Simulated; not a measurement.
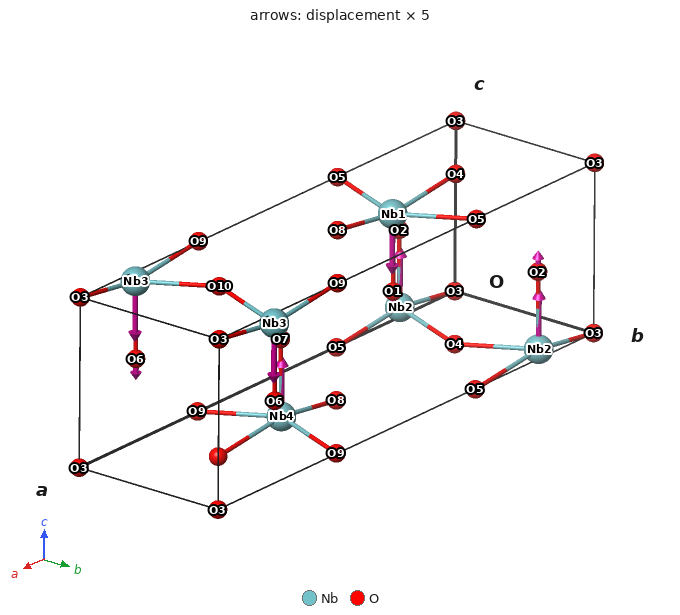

For Nb2O5, the geometry relaxed with the program, DFT, LDA, plane waves, PAW: the structure has space group No. 12, C2/m, but lies close to a more symmetric one; the arrows, set on the atoms' surfaces, show each atom's displacement from its place in that idealised structure, magnified. All values are computed from the atomic coordinates in the standard setting (tolerance 0.002 Å).

```xyz
14
Lattice="12.8066 0.0000 0.0000 0.0000 3.7952 0.0000 -0.0416 0.0000 3.9066" Properties=species:S:1:pos:R:3 pbc="T T T"
Nb    4.4860    1.8976    3.6834
Nb    1.8758    0.0000    0.2232
O     4.4658    1.8976    1.8921
O     1.8959    0.0000    2.0144
O     0.0000    0.0000    0.0000
O     2.3702    1.8976    0.0148
O     3.9916    0.0000    3.8918
Nb   10.8893    0.0000    3.6834
Nb    8.2791    1.8976    0.2232
O    10.8691    0.0000    1.8921
O     8.2992    1.8976    2.0144
O     6.4033    1.8976    0.0000
O     8.7735    0.0000    0.0148
O    10.3949    1.8976    3.8918
```

Q: Which is the most symmetric group that a search with looser tolerances finds (in steps up to 1 Å, at an angle tolerance of 8°, moving no atom by more than 0.6 Å)?

A: Cmmm (No. 65), orthorhombic, found at a tolerance of 1.00 Å. The actual group is a subgroup of index 2: the point group loses a factor 2 (mmm to 2/m), and all translations are kept.

Q: How large is the distortion?

A: Largest displacements (atoms of each element counted in list order): Nb1 0.22 Å, Nb2 0.22 Å, Nb3 0.22 Å, Nb4 0.22 Å; root mean square 0.12 Å; the largest principal strain of the cell against the idealised metric is 0.5 %.

The LDA relaxation behind this (7 atoms in its input) took 48 s on 2 threads of AMD EPYC 7R13 (Zen 3), with a peak memory of 0.63 GiB. The command was `dft run input.yaml --threads 2 --pin off --max-ram 29491MiB --backend cpu --events-out ev --progress --plain --runs-dir out`. The host was shared with other jobs. The program was a development build.
